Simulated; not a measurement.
# Energy of HfO2 along a shift of atoms along one path

System: HfO2 (I4mm, 3 atoms in the cell).
Method: DFT r2SCAN, scalar-relativistic, plane waves, PAW, no spin polarisation.

The 8 runs differ only in the geometry, by a shift of atoms along one path in a fixed cell. The shift s is measured from run 5: O3 moves along the Cartesian direction (0.00, 1.00, 0.00), and O2 with it in fixed proportion. The structure derives from an entry of the Crystallography Open Database.

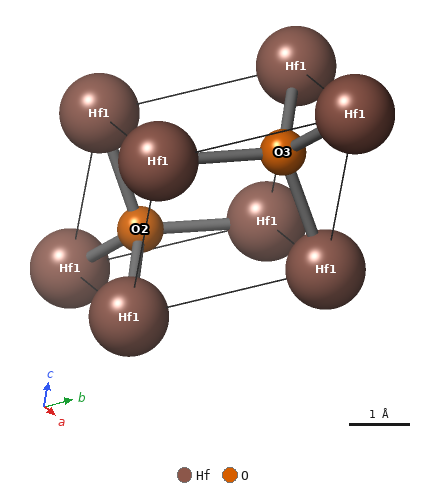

Figure 1. The structure of run 5 (ball-and-stick view of the cell of the calculation, seen slightly off an axis; atoms are numbered from 1 in the order of the input). An atom can appear more than once, as a periodic image.

### Input of run 5
```yaml
crystal:
  lattice:
    - [0.0, 2.5291609861, 2.5291609861]
    - [2.5291609861, 0.0, 2.5291609861]
    - [2.5291609861, 2.5291609861, 0.0]
  atoms:
    - { symbol: Hf, position: [0.0, 0.0, 0.0] }
    - { symbol: O, position: [0.2574135257, 0.2425864743, 0.2574135257] }
    - { symbol: O, position: [0.7574135257, 0.7425864743, 0.7574135257] }
basis:
  ecutwfc: 500
kpoints:
  mp_grid: { grid: [8, 8, 8] }
hamiltonian:
  xc: r2scan
scf:
  occupations: { method: gaussian, width: 0.05 }
output:
  forces: true
  stress: true
  eigenvalues: true
```

Command:
```bash
dft run input.yaml --threads 1 --pin off --max-ram 2560MiB --backend cpu --events-out ev --progress --plain --runs-dir out
```

Run 4 differs from it as follows:
```diff
-    - { symbol: O, position: [0.2574135257, 0.2425864743, 0.2574135257] }
-    - { symbol: O, position: [0.7574135257, 0.7425864743, 0.7574135257] }
+    - { symbol: O, position: [0.2549423505, 0.2450576495, 0.2549423505] }
+    - { symbol: O, position: [0.7549423505, 0.7450576495, 0.7549423505] }
```

### Results, with one run withheld

```csv
run,shift s of O3 (Å),"free energy per atom, from the lowest run given (meV)",pressure (GPa),gap on the mesh (eV),force along the path (eV/Å)
1,−0.1375,9.66,1.14,4.31,0.610
2,−0.0875,2.23,0.30,4.30,0.289
3,−0.0250,0.00,0.04,4.30,−0.071
4,−0.0125,?,?,?,?
5,0.0000,1.19,0.18,4.30,−0.215
6,0.0250,3.59,0.46,4.31,−0.365
7,0.0375,5.28,0.65,4.31,−0.444
8,0.0500,7.29,0.88,4.31,−0.525
```

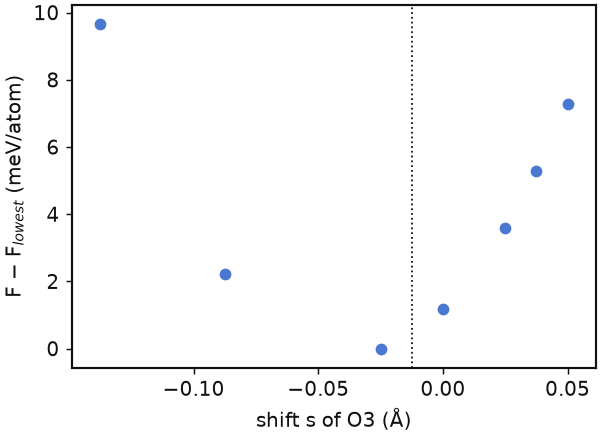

Figure 2. Free energy per atom of the runs given; the dotted line marks run 4.

Estimate the energy of run 4 from the others.

A cubic polynomial in the coordinate, fitted to the 7 runs given, misses them by at most 0.04 meV per atom. With x = s + 0.0196, it reads F = 0.12515 + 35.223 x + 973.72 x² − 89.519 x³ (meV per atom). At run 4 it gives 0.42 meV per atom, and the run itself gives 0.44. The slope of the fit gives a force −dF/ds of −0.147 eV/Å along the path (summed over the atoms that move), and the printed forces give −0.142 eV/Å. The fit has its minimum at s = −0.0376 Å.

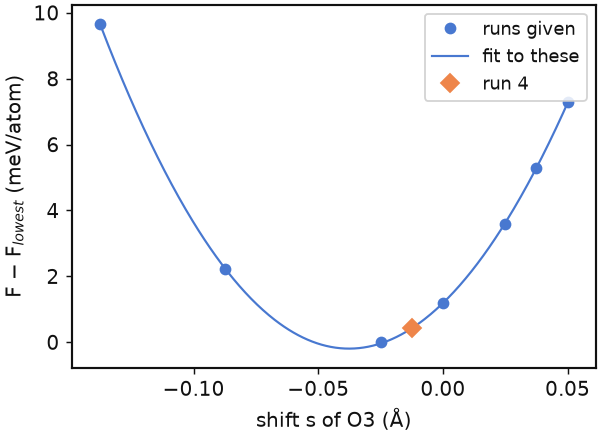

Figure 3. The fit and the withheld run.

### Output, shortened to warnings, some set-up lines, iterations and results (run 4)
```
Basis set: ecut = 500 eV, 869 PW (Γ), exchange–correlation on 108×108×108 points (64 copies of the dense FFT grid, shifted against one another)
Symmetry: 8 space group operations
k-points: 59 of 512 (time reversal used)
Initial density: superposition of atomic densities (neutral atoms: chi_scale 0, normalization atom), corrected by the library's trained network
[...]
SCF iter   1: F=—  HF=-16876.126957 eV  |F-HF|=—  |Δ(HF+E_count)|=         —  Δρ=1.18e-2  dr2=4.10e-2  dr2_τ=2.27e-1  ethr=1.77e-3  ⟨swp⟩=5.0  Hψ=5026  notcnv=0
SCF iter   2: F=—  HF=-16876.188491 eV  |F-HF|=—  |Δ(HF+E_count)|=   6.15e-2  Δρ=6.11e-3  dr2=3.62e-3  dr2_τ=2.48e-3  ethr=1.08e-4  ⟨swp⟩=2.0  Hψ=3187  notcnv=0
SCF iter   3: F=—  HF=-16876.188606 eV  |F-HF|=—  |Δ(HF+E_count)|=   1.14e-4  Δρ=2.49e-3  dr2=9.01e-4  dr2_τ=1.35e-4  ethr=9.52e-6  ⟨swp⟩=2.0  Hψ=2238  notcnv=0
SCF iter   4: F=—  HF=-16876.188905 eV  |F-HF|=—  |Δ(HF+E_count)|=   2.99e-4  Δρ=1.33e-3  dr2=3.62e-4  dr2_τ=6.35e-5  ethr=2.37e-6  ⟨swp⟩=2.0  Hψ=2407  notcnv=0
SCF iter   5: F=—  HF=-16876.188783 eV  |F-HF|=—  |Δ(HF+E_count)|=   1.22e-4  Δρ=2.65e-4  dr2=1.96e-5  dr2_τ=1.55e-6  ethr=9.52e-7  ⟨swp⟩=2.0  Hψ=2132  notcnv=0
SCF iter   6: F=—  HF=-16876.188785 eV  |F-HF|=—  |Δ(HF+E_count)|=   1.48e-6  Δρ=7.71e-5  dr2=1.76e-6  dr2_τ=1.67e-7  ethr=5.15e-8  ⟨swp⟩=2.0  Hψ=2246  notcnv=0
SCF iter   7: F=-16876.188784 eV  HF=-16876.188784 eV  |F-HF|=1.36e-8  |Δ(HF+E_count)|=   1.66e-7  Δρ=1.32e-5  dr2=3.68e-8  dr2_τ=3.50e-9  ethr=2.63e-10  ⟨swp⟩=3.5  Hψ=5700  …
SCF 1 converged in 7 iterations: F = -16876.188784 eV  dr2 = 3.68e-8
SCF converged after 7 iterations
Free energy (F): -16876.188784 eV
Harris-Foulkes:  -16876.188784 eV  (|F-HF|=1.36e-8)
Internal energy: -16876.188784 eV  (E = F + TS)
E sigma→0 (E₀):  -16876.188784 eV
Fermi energy:    17.988783 eV
--- Per-component energies (eV) ---
  E_band       = 30.880749
  E_kinetic    = 774.971644
  E_local      = -5718.361410  (includes V_loc(G=0)·N_el)
  E_nonlocal   = -1152.535513
  E_hartree    = 2626.869825
  E_xc         = -431.133269
  E_vxc        = -505.364813  (∫ρ·V_xc dr)
  E_paw        = -7271.115082  (= ΣΔE_a)
  E_vpaw       = 1350.889021  (= ΣTr[D̂ρ^β])
  E_aug_tail   = 0.002125  (compensation charges beyond the density's cutoff)
  E_vtau       = 27.534917  (kinetic-family band-sum trace: ∫τ·v_τ [+ j·A + Jᵃ·Aᵃ] dr)
  E_ewald      = -5705.144743
  E_core_change = 0.257640  (= ΣΔE_core)
  E_smearing   = -0.000000  (= −TS)
  E_closure    = -0.000000  (closes the sum)
  Σ components = -16876.188784   (vs F -16876.188784, Δ=0.00e0)
--- Forces (eV/Å), atoms counted from 1 ---
  atom   1  Hf     0.00000000     0.14218225     0.00000000
  atom   2  O     -0.00000000    -0.07109454     0.00000000
  atom   3  O     -0.00000000    -0.07109454    -0.00000000
  max |Σ_I F_I| component: 6.82e-6 eV/Å
--- Stress (GPa, compression-positive) ---
        0.091388      -0.000000       0.000000
       -0.000000       0.094543       0.000000
        0.000000       0.000000       0.091388
  P = ⅓ Tr σ = 0.0924 GPa (0.924 kbar)
```

Notes: Spin–orbit coupling is left out, which matters for Hf.

Run times: 8 timed runs behind this (r2SCAN single point; inputs of 3 atoms) needed 9.5 to 14 s of wall time each (median 10 s), on one thread of Intel Xeon Platinum 8259CL (Skylake/Cascade Lake). The hosts were shared with other jobs. The program was a development build.
